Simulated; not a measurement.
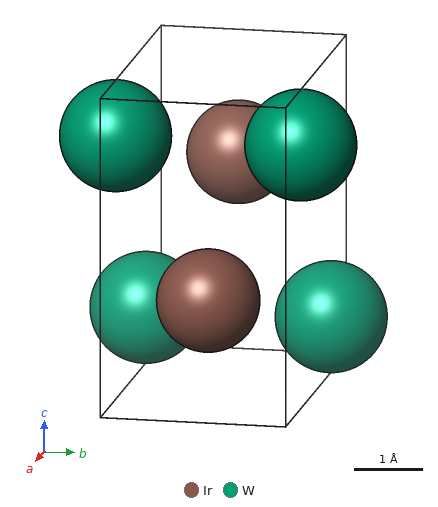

Shown here is a spheres-only view of the crystal, taken slightly off an axis. The conventional unit cell is drawn as a box.

The cell is given by a = 4.476 Å, b = 2.787 Å, c = 4.853 Å, α = 90.00°, β = 90.00°, γ = 90.00°.

Question: Read off the composition.

Answer: IrW. The cell holds 2 Ir, 2 W, counting shared atoms by their share.

Question: Determine the space group.

Answer: Pmma (No. 51), with Ir on 2f and W on 2e.

The structure comes from a structure based on an entry of the Crystallography Open Database. The geometry comes from a coarse first relaxation with the program, DFT PBE, scalar-relativistic, plane waves, PAW.

Cost: a run of the PBE cell relaxation behind this (4 atoms in its input) took 14 s of wall time on one thread of Intel Xeon 6975P-C (Granite Rapids). The host was shared with other jobs. The program was a development build.
